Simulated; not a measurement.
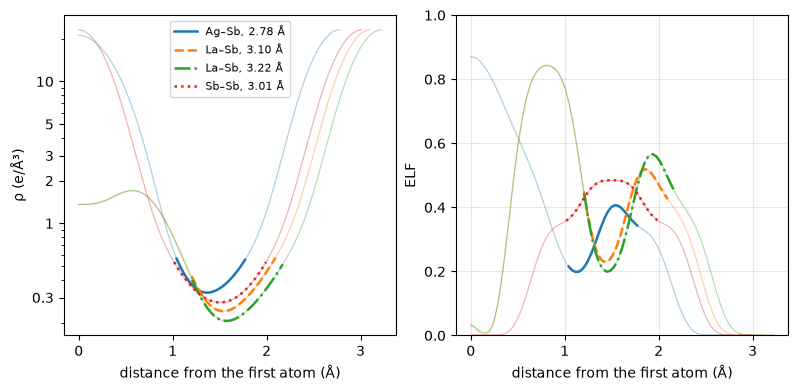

LaAgSb$_{2}$. Valence pseudo-density and electron localisation function along straight lines between neighbouring atoms. Thin, pale parts lie inside the atomic spheres.

Space group P4/nmm; a structure from a database of computed crystals, not necessarily the ambient phase; changed on purpose from its base cell (volume × 0.88, shape and atoms relaxed); computed pressure about 12 GPa in this cell.

Level of theory: DFT PBEsol, scalar-relativistic, plane waves, PAW.

The density is the valence pseudo-density of a PAW calculation; it isn't the true density close to the nuclei.

Q: What can be read from the curves?

A: Ag–Sb (2.78 Å): ρ is about 0.33 e/Å³ halfway; the ELF is about 0.35 at the midpoint (no localised pair shows between them).
La–Sb (3.10 Å): the density is about 0.24 e/Å³ at the midpoint; the ELF peaks at about 0.50 in the valence shell of Sb, 1.2 Å from its nucleus, and drops to about 0.25 between the two atoms: no localised pair shows between them.
La–Sb (3.22 Å): ρ is about 0.21 e/Å³ halfway; the ELF peaks at about 0.55 in the valence shell of Sb, 1.3 Å from its nucleus, and drops to about 0.20 between the two atoms (no localised pair shows between them).
Sb–Sb (3.01 Å): the density is about 0.28 e/Å³ at the midpoint; the ELF is about 0.50 at the midpoint.

The PBEsol fixed-volume relaxation behind this (8 atoms in its input) took 61 s (wall time) on 4 threads of Arm Neoverse V2, with a peak memory of 0.91 GiB. The command was `dft run input.yaml --threads 4 --pin off --max-ram 10240MiB --backend cpu --events-out ev --progress --plain --runs-dir out`. The host was shared with other jobs. The program was a development build.
